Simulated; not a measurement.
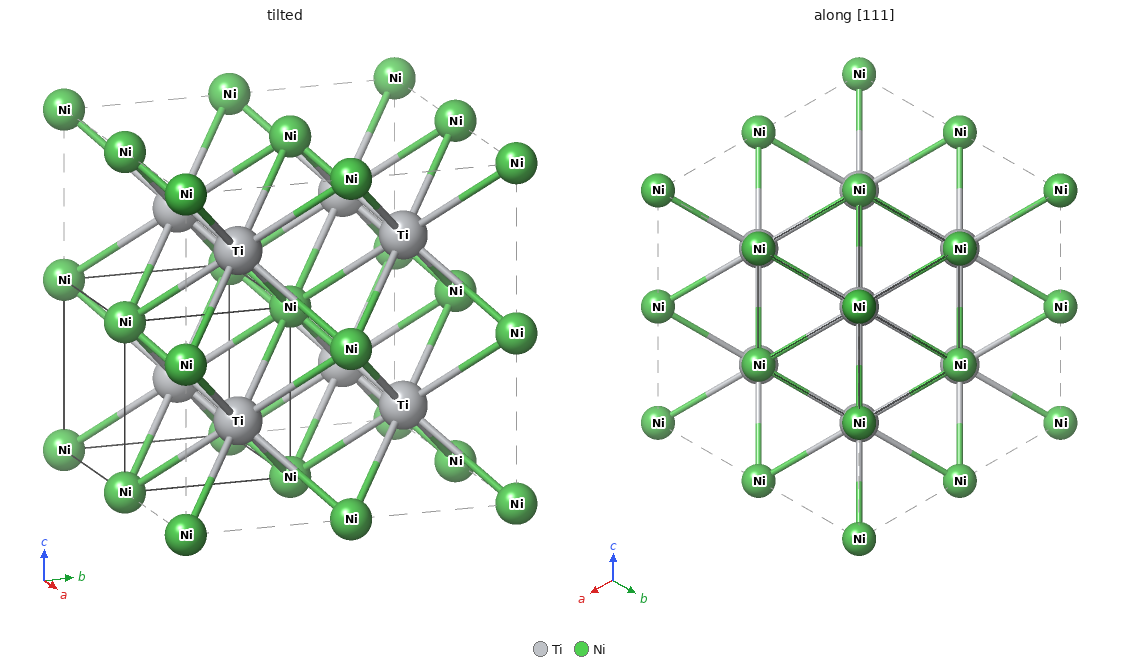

View slightly off an axis and along [111], drawn as a ball-and-stick model. The solid frame is a single conventional unit cell within a 2×2×2 block. Cell: a = 2.995 Å, b = 2.995 Å, c = 2.995 Å, α = 90.00°, β = 90.00°, γ = 90.00°.

Describe the arrangement of the atoms.

Formula: TiNi. The space group is Pm-3m (No. 221); the lattice is primitive cubic. In terms of structure types, this is caesium chloride (CsCl, B2) type. The cell comprises 1 formula unit: 1 Ti, 1 Ni. The coordination shell of Ti holds eight Ni in a cubic arrangement at about 2.6 Å. The neighbours of Ni are eight Ti in a cubic arrangement at about 2.6 Å. Not all metal-metal contacts are counted. The bonds build a three-dimensional framework.

The model was built from a structure as deposited in the Crystallography Open Database. The cell was then strained or its atoms displaced on purpose. It went into a calculation with the program.

Time and hardware: the run behind this (2 atoms in its input) took 30 s (wall time) on one thread (processor not recorded). The program was a development build.
